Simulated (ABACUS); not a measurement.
**Electronic-structure run, with input and output: NaCl (part 1 of 2)**

NaCl (Fm-3m, 2 atoms in the cell), computed with Kohn-Sham DFT of a periodic cell, HCTH407, SSSP 1.3 efficiency PBE, no spin polarisation (ABACUS 3.10.1).

The structure derives from a Materials Project entry. It belongs to a series of runs on one base structure; here: bands on the converged density.

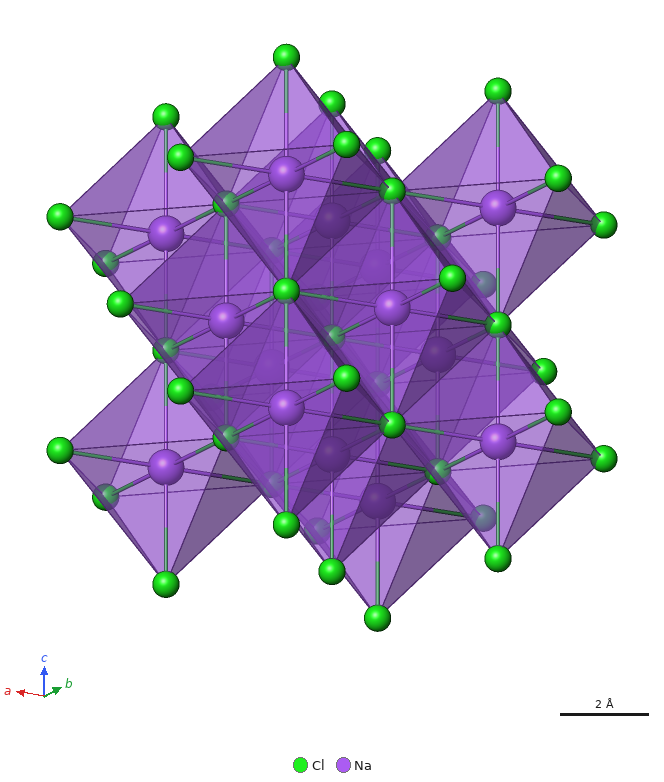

Fig. 1: The input geometry (polyhedral view of the cell 4 times as large as that of the calculation, set on its symmetry axes, seen at an oblique angle; polyhedra are completed across the faces of the cell).

The input
```
INPUT_PARAMETERS
suffix              NaCl
calculation         nscf
basis_type          pw
pseudo_dir          ./
symmetry            -1
dft_functional      GGA_XC_HCTH_407
ecutwfc             55.0
pseudo_rcut         10
nspin               1
nbands              18
ks_solver           dav
smearing_method     fd
smearing_sigma      0.00367493
scf_thr             1e-08
scf_nmax            100
mixing_type         broyden
mixing_beta         0.7
ecutrho             440.0
init_chg            file
pw_diag_thr         1e-07
out_band            1
kpar                4
```

File STRU
```
ATOMIC_SPECIES
Cl 35.4500 cl_pbe_v1.4.uspp.F.UPF
Na 22.9898 na_pbe_v1.5.uspp.F.UPF

LATTICE_CONSTANT
1.8897261246

LATTICE_VECTORS
0.0000000000 2.7940632177 2.7940632177
2.7940632177 0.0000000000 2.7940632177
2.7940632177 2.7940632177 0.0000000000

ATOMIC_POSITIONS
Direct

Cl
0.0
1
0.5000000000 0.5000000000 0.5000000000 1 1 1

Na
0.0
1
0.0000000000 0.0000000000 0.0000000000 1 1 1
```

File KPT
```
K_POINTS
12
Line
0.00000000 0.00000000 0.00000000 10 // G
0.50000000 0.00000000 0.50000000 10 // X
0.50000000 0.25000000 0.75000000 10 // W
0.37500000 0.37500000 0.75000000 10 // K
0.00000000 0.00000000 0.00000000 10 // G
0.50000000 0.50000000 0.50000000 10 // L
0.62500000 0.25000000 0.62500000 10 // U
0.50000000 0.25000000 0.75000000 10 // W
0.50000000 0.50000000 0.50000000 10 // L
0.37500000 0.37500000 0.75000000 1 // K
0.62500000 0.25000000 0.62500000 10 // U
0.50000000 0.00000000 0.50000000 1 // X
```

Launched with:
```bash
OMP_NUM_THREADS=1 mpirun -np 4 abacus > log
```

The program's output
```
ABACUS v3.10.1

               Atomic-orbital Based Ab-initio Computation at UStc

 ------------------------------------------------------------------------------------

 READING GENERAL INFORMATION
                           global_out_dir = OUT.NaCl/
                           global_in_card = INPUT
                               pseudo_dir = ./
                              orbital_dir =
                                    DSIZE = 4
                                    GSIZE = 1

 READING UNITCELL INFORMATION
                                    ntype = 2
                  lattice constant (Bohr) = 1.88973
              lattice constant (Angstrom) = 1

 READING ATOM TYPE 1
                               atom label = Cl
                      L=0, number of zeta = 1
                      L=1, number of zeta = 1
                      L=2, number of zeta = 1
             number of atom for this type = 1

 READING ATOM TYPE 2
                               atom label = Na
                      L=0, number of zeta = 1
                      L=1, number of zeta = 1
                      L=2, number of zeta = 1
             number of atom for this type = 1

                        TOTAL ATOM NUMBER = 2
DIRECT COORDINATES
    atom                   x                   y                   z     mag                  vx                  vy                  vz
taud_Cl1            0.5000000000        0.5000000000        0.5000000000  0.0000        0.0000000000        0.0000000000        0.0000000000
taud_Na1            0.0000000000        0.0000000000        0.0000000000  0.0000        0.0000000000        0.0000000000        0.0000000000

                          Volume (Bohr^3) = 294.398
                             Volume (A^3) = 43.6253

 Lattice vectors: (Cartesian coordinate: in unit of a_0)
                   +0            +2.79406            +2.79406
             +2.79406                  +0            +2.79406
             +2.79406            +2.79406                  +0
 Reciprocal vectors: (Cartesian coordinate: in unit of 2 pi/a_0)
            -0.178951           +0.178951           +0.178951
            +0.178951           -0.178951           +0.178951
            +0.178951           +0.178951           -0.178951
 The esolver type has been set to : ksdft_pw

                PAO radial cut off (Bohr) = 10

 Read in pseudopotential file is cl_pbe_v1.4.uspp.F.UPF
                     pseudopotential type = US
          exchange-correlation functional = PBE
                 nonlocal core correction = 1
                        valence electrons = 7
                                     lmax = 2
                           number of zeta = 2
                     number of projectors = 6
                           L of projector = 0
                           L of projector = 0
                           L of projector = 1
                           L of projector = 1
                           L of projector = 2
                           L of projector = 2
 XC functional updated to : GGA_XC_HCTH_407
          exchange-correlation functional = GGA_XC_HCTH_407
                PAO radial cut off (Bohr) = 10

 Read in pseudopotential file is na_pbe_v1.5.uspp.F.UPF
                     pseudopotential type = US
          exchange-correlation functional = PBE
                 nonlocal core correction = 0
                        valence electrons = 9
                                     lmax = 2
                           number of zeta = 3
                     number of projectors = 5
                           L of projector = 0
                           L of projector = 0
                           L of projector = 1
                           L of projector = 1
                           L of projector = 2
 XC functional updated to : GGA_XC_HCTH_407
          exchange-correlation functional = GGA_XC_HCTH_407
     initial pseudo atomic orbital number = 9

 SETUP THE ELECTRONS NUMBER
            electron number of element Cl = 7
      total electron number of element Cl = 7
            electron number of element Na = 9
      total electron number of element Na = 9
            AUTOSET number of electrons:  = 16
                           occupied bands = 8
                                   NBANDS = 18
                                   NLOCAL = 18

%%%%%%%%%%%%%%%%%%%%%%%%%%%%%%%%%%%%%%%%%%%%%%%%%%%%%%%%%%%%%%%%%%%%%%%%%%%%%%%%%%%%%%%%%%%%%%%%%%%%%%%%%%
 Warning: the number of valence electrons in pseudopotential > 1 for Na: [Ne] 3s1
 Pseudopotentials with additional electrons can yield (more) accurate outcomes, but may be less efficient.
 If you're confident that your chosen pseudopotential is appropriate, you can safely ignore this warning.
%%%%%%%%%%%%%%%%%%%%%%%%%%%%%%%%%%%%%%%%%%%%%%%%%%%%%%%%%%%%%%%%%%%%%%%%%%%%%%%%%%%%%%%%%%%%%%%%%%%%%%%%%%

 SETUP THE PLANE WAVE BASIS
 energy cutoff for charge/potential (unit:Ry) = 220
            fft grid for charge/potential = [ 36, 36, 36 ]
                        fft grid division = [ 1, 1, 1 ]
        big fft grid for charge/potential = [ 50, 50, 50 ]
                                     nbxx = 125000
                                     nrxx = 46656

 SETUP PLANE WAVES FOR CHARGE/POTENTIAL
                    number of plane waves = 16361
                         number of sticks = 847

 PARALLEL PW FOR CHARGE/POTENTIAL
     PROC   COLUMNS(POT)             PW
        1            847          16361
 --------------- sum -------------------
        1            847          16361
                            number of |g| = 210
                                  max |g| = 19.8545
                                  min |g| = 0

 energy cutoff for dense charge/potential (unit:Ry) = 440
      fft grid for dense charge/potential = [ 50, 50, 50 ]
                                     nrxx = 125000

 SETUP PLANE WAVES FOR dense CHARGE/POTENTIAL
                    number of plane waves = 45767
                         number of sticks = 1675

 PARALLEL PW FOR dense CHARGE/POTENTIAL
     PROC   COLUMNS(POT)             PW
        1           1675          45767
 --------------- sum -------------------
        1           1675          45767
                            number of |g| = 417
                                  max |g| = 39.709
                                  min |g| = 0

----------- Double Check Mixing Parameters Begin ------------
mixing_type: broyden
mixing_beta: 0.7
mixing_gg0: 1
mixing_gg0_min: 0.1
mixing_ndim: 8
----------- Double Check Mixing Parameters End ------------

 SETUP K-POINTS
                                    nspin = 1
                                   nkstot = 102
K-POINTS DIRECT COORDINATES
 KPOINTS    DIRECT_X    DIRECT_Y    DIRECT_Z  WEIGHT
       1  0.00000000  0.00000000  0.00000000  1.0000
       2  0.05000000  0.00000000  0.05000000  1.0000
       3  0.10000000  0.00000000  0.10000000  1.0000
       4  0.15000000  0.00000000  0.15000000  1.0000
       5  0.20000000  0.00000000  0.20000000  1.0000
       6  0.25000000  0.00000000  0.25000000  1.0000
       7  0.30000000  0.00000000  0.30000000  1.0000
       8  0.35000000  0.00000000  0.35000000  1.0000
       9  0.40000000  0.00000000  0.40000000  1.0000
      10  0.45000000  0.00000000  0.45000000  1.0000
      11  0.50000000  0.00000000  0.50000000  1.0000
      12  0.50000000  0.02500000  0.52500000  1.0000
      13  0.50000000  0.05000000  0.55000000  1.0000
      14  0.50000000  0.07500000  0.57500000  1.0000
      15  0.50000000  0.10000000  0.60000000  1.0000
      16  0.50000000  0.12500000  0.62500000  1.0000
      17  0.50000000  0.15000000  0.65000000  1.0000
      18  0.50000000  0.17500000  0.67500000  1.0000
      19  0.50000000  0.20000000  0.70000000  1.0000
      20  0.50000000  0.22500000  0.72500000  1.0000
      21  0.50000000  0.25000000  0.75000000  1.0000
      22  0.48750000  0.26250000  0.75000000  1.0000
      23  0.47500000  0.27500000  0.75000000  1.0000
      24  0.46250000  0.28750000  0.75000000  1.0000
      25  0.45000000  0.30000000  0.75000000  1.0000
      26  0.43750000  0.31250000  0.75000000  1.0000
      27  0.42500000  0.32500000  0.75000000  1.0000
      28  0.41250000  0.33750000  0.75000000  1.0000
      29  0.40000000  0.35000000  0.75000000  1.0000
      30  0.38750000  0.36250000  0.75000000  1.0000
[... 72 further k points ...]

           k-point number in this process = 26
       minimum distributed K point number = 25

[... K-POINTS CARTESIAN COORDINATES: 26 rows ...]

[... K-POINTS DIRECT COORDINATES: 26 rows ...]

 SETUP PLANE WAVES FOR WAVE FUNCTIONS
     energy cutoff for wavefunc (unit:Ry) = 55
              fft grid for wave functions = [ 36, 36, 36 ]
                    number of plane waves = 2685
                         number of sticks = 253

 PARALLEL PW FOR WAVE FUNCTIONS
     PROC   COLUMNS(POT)             PW
        1            253           2685
 --------------- sum -------------------
        1            253           2685

 SETUP NONLOCAL PSEUDOPOTENTIALS IN PLANE WAVE BASIS
 Cl non-local projectors:
 projector 1 L=0
 projector 2 L=0
 projector 3 L=1
 projector 4 L=1
 projector 5 L=2
 projector 6 L=2
 Na non-local projectors:
 projector 1 L=0
 projector 2 L=0
 projector 3 L=1
 projector 4 L=1
 projector 5 L=2
      TOTAL NUMBER OF NONLOCAL PROJECTORS = 31
```
